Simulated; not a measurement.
# A series of single points on InGaAs₂

System: InGaAs₂ (Pm, 4 atoms in the cell).
Method: DFT r2SCAN, scalar-relativistic, plane waves, PAW, no spin polarisation.

The 6 runs differ only in the geometry, by a shift of atoms along one path in a fixed cell. The shift s is measured from run 4: As3 moves along the Cartesian direction (0.00, 1.00, 0.00), and As4 with it in fixed proportion. The structure derives from a Materials Project entry.

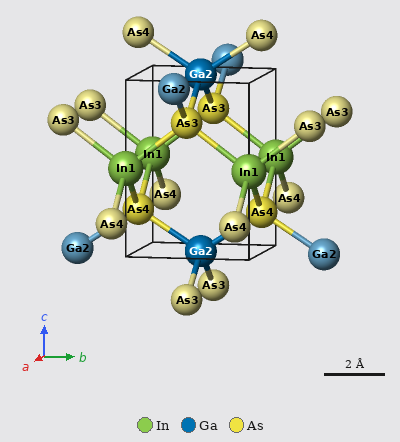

Figure 1. The structure of run 4 (ball-and-stick view of the cell of the calculation, set on other vectors, seen slightly off an axis; neighbours outside the cell are drawn fainter; atoms are numbered from 1 in the order of the input).

### Input of run 4
```yaml
crystal:
  lattice:
    - [4.2250012014, 0.0, 0.0]
    - [0.0, 4.2250012014, 0.0]
    - [0.0, 0.0, 5.962148]
  atoms:
    - { symbol: In, position: [0.0, 0.0, 0.5] }
    - { symbol: Ga, position: [0.5, 0.5, 0.0] }
    - { symbol: As, position: [0.5, 0.0295857904, 0.768475] }
    - { symbol: As, position: [0.0, 0.5295857904, 0.231525] }
basis:
  ecutwfc: 250.0
kpoints:
  mp_grid: { grid: [12, 12, 8] }
hamiltonian:
  xc: r2scan
scf:
  occupations: { method: gaussian, width: 0.15 }
output:
  forces: true
  stress: true
  eigenvalues: true
```

Command:
```bash
dft run input.yaml --threads 1 --pin off --max-ram 2560MiB --backend cpu --events-out ev --progress --plain --runs-dir out
```

Run 3 differs from it as follows:
```diff
-    - { symbol: As, position: [0.5, 0.0295857904, 0.768475] }
-    - { symbol: As, position: [0.0, 0.5295857904, 0.231525] }
+    - { symbol: As, position: [0.5, 0.0118343162, 0.768475] }
+    - { symbol: As, position: [0.0, 0.5118343162, 0.231525] }
```

### Results, with one run withheld

| run | shift s of As3 (Å) | free energy per atom, from the lowest run given (meV) | pressure (GPa) | force along the path (eV/Å) |
| --- | --- | --- | --- | --- |
| 1 | −0.3250 | 55.53 | −1.68 | 2.987 |
| 2 | −0.2250 | 0.00 | −2.67 | 1.467 |
| 3 | −0.0750 | ? | ? | ? |
| 4 | 0.0000 | 10.34 | −2.45 | −1.841 |
| 5 | 0.0250 | 23.02 | −2.21 | −2.218 |
| 6 | 0.0500 | 38.08 | −1.95 | −2.600 |

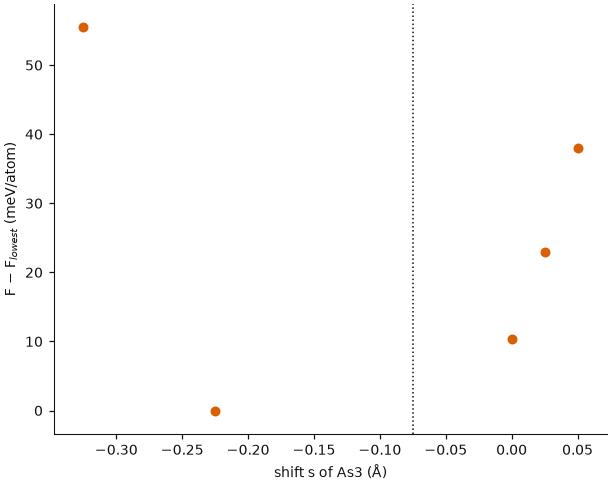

Figure 2. Free energy per atom of the runs given; the dotted line marks run 3.

Estimate the energy of run 3 from the others.

A cubic polynomial in the coordinate, fitted to the 5 runs given, misses them by at most 0.02 meV per atom. With x = s + 0.0950, it reads F = −16.886 + 110.63 x + 1850.5 x² + 2.7823 x³ (meV per atom). At run 3 it gives −13.93 meV per atom, and the run itself gives −13.72. The slope of the fit gives a force −dF/ds of −0.739 eV/Å along the path (summed over the atoms that move), and the printed forces give −0.730 eV/Å. The fit has its minimum at s = −0.1249 Å.

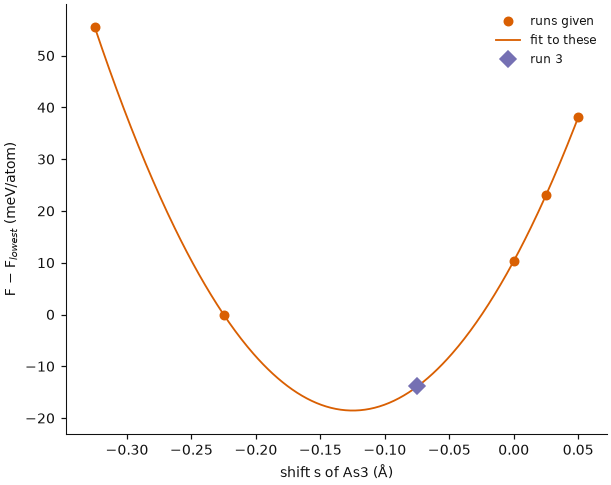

Figure 3. The fit and the withheld run.

### Output, shortened to warnings, some set-up lines, iterations and results (run 3)
```
Warning: basis.ecutwfc = 250 eV is below the records' recommended 500 eV, and the density's cutoff is lower with it unless basis.ecutrho_ratio is high enough to keep the records' density cutoff: compare with a run at a higher cutoff
Basis set: ecut = 250 eV, 999 PW (Γ), exchange–correlation on 96×96×128 points (64 copies of the dense FFT grid, shifted against one another)
Symmetry: 2 space group operations
k-points: 350 of 1152 (time reversal used)
Initial density: superposition of atomic densities (neutral atoms: chi_scale 0, normalization atom), corrected by the library's trained network
[...]
SCF iter   1: F=—  HF=-19129.224540 eV  |F-HF|=—  |Δ(HF+E_count)|=         —  Δρ=7.98e-3  dr2=2.10e-2  dr2_τ=3.72e-2  ethr=1.77e-3  ⟨swp⟩=5.4  Hψ=40564  notcnv=0
SCF iter   2: F=—  HF=-19129.053930 eV  |F-HF|=—  |Δ(HF+E_count)|=   1.71e-1  Δρ=8.57e-3  dr2=3.71e-2  dr2_τ=6.99e-4  ethr=3.76e-5  ⟨swp⟩=2.0  Hψ=25991  notcnv=0  defer=607
SCF iter   3: F=—  HF=-19129.052574 eV  |F-HF|=—  |Δ(HF+E_count)|=   1.36e-3  Δρ=3.25e-3  dr2=5.71e-3  dr2_τ=1.85e-4  ethr=3.76e-5  ⟨swp⟩=2.0  Hψ=20327  notcnv=0  defer=607
SCF iter   4: F=—  HF=-19129.051368 eV  |F-HF|=—  |Δ(HF+E_count)|=   1.21e-3  Δρ=5.53e-4  dr2=2.12e-4  dr2_τ=4.22e-6  ethr=1.02e-5  ⟨swp⟩=2.0  Hψ=14092  notcnv=0  defer=259
SCF iter   5: F=—  HF=-19129.051360 eV  |F-HF|=—  |Δ(HF+E_count)|=   7.91e-6  Δρ=1.60e-4  dr2=2.63e-5  dr2_τ=3.64e-7  ethr=3.78e-7  ⟨swp⟩=2.0  Hψ=17449  notcnv=0  defer=259
SCF iter   6: F=—  HF=-19129.051386 eV  |F-HF|=—  |Δ(HF+E_count)|=   2.60e-5  Δρ=4.50e-5  dr2=3.02e-6  dr2_τ=9.25e-8  ethr=4.69e-8  ⟨swp⟩=2.0  Hψ=21023  notcnv=0  defer=259
SCF iter   7: F=—  HF=-19129.051386 eV  |F-HF|=—  |Δ(HF+E_count)|=   4.46e-7  Δρ=1.37e-5  dr2=3.09e-7  dr2_τ=3.45e-9  ethr=5.40e-9  ⟨swp⟩=2.0  Hψ=21093  notcnv=0  defer=259
SCF iter   8: F=-19129.051386 eV  HF=-19129.051386 eV  |F-HF|=1.34e-9  |Δ(HF+E_count)|=   1.63e-7  Δρ=4.36e-6  dr2=2.16e-8  dr2_τ=2.94e-10  ethr=1.79e-10  ⟨swp⟩=6.9  Hψ=38892 …
SCF 1 converged in 8 iterations: F = -19129.051386 eV  dr2 = 2.16e-8
SCF converged after 8 iterations
Free energy (F): -19129.051386 eV
Harris-Foulkes:  -19129.051386 eV  (|F-HF|=1.34e-9)
Internal energy: -19129.051032 eV  (E = F + TS)
E sigma→0 (E₀):  -19129.051209 eV
Entropy (-TS):   -0.000354 eV (-0.088 meV/atom)
Fermi energy:    7.166273 eV
--- Per-component energies (eV) ---
  E_band       = -732.404509
  E_kinetic    = 571.247639
  E_local      = -7408.583425  (includes V_loc(G=0)·N_el)
  E_nonlocal   = -513.586107
  E_hartree    = 3657.576916
  E_xc         = -411.169849
  E_vxc        = -333.764482  (∫ρ·V_xc dr)
  E_paw        = -9920.528176  (= ΣΔE_a)
  E_vpaw       = -382.115183  (= ΣTr[D̂ρ^β])
  E_aug_tail   = -0.027325  (compensation charges beyond the density's cutoff)
  E_vtau       = 19.270833  (kinetic-family band-sum trace: ∫τ·v_τ [+ j·A + Jᵃ·Aᵃ] dr)
  E_ewald      = -5101.378367
  E_core_change = -2.602340  (= ΣΔE_core)
  E_smearing   = -0.000354  (= −TS)
  E_closure    = 0.000000  (closes the sum)
  Σ components = -19129.051386   (vs F -19129.051386, Δ=0.00e0)
--- Forces (eV/Å), atoms counted from 1 ---
  atom   1  In     0.00000000     0.33712234     0.03198443
  atom   2  Ga     0.00000000     0.39242726     0.03461922
  atom   3  As     0.00000000    -0.37428633     0.02642975
  atom   4  As     0.00000000    -0.35527245    -0.09303379
  max |Σ_I F_I| component: 9.18e-6 eV/Å
--- Stress (GPa, compression-positive) ---
       -3.317332       0.000000       0.000000
        0.000000      -3.082370       0.842893
        0.000000       0.842893      -2.515442
  P = ⅓ Tr σ = -2.9717 GPa (-29.717 kbar)
```

Warnings of the run: the cutoff is below the recommended one.

Timing: 6 timed runs behind this (r2SCAN single point; inputs of 4 atoms) took 69 to 90 s of wall time each (median 72 s), on one thread of Intel Xeon at 2.7 GHz. The hosts were shared, and the program was a development build.
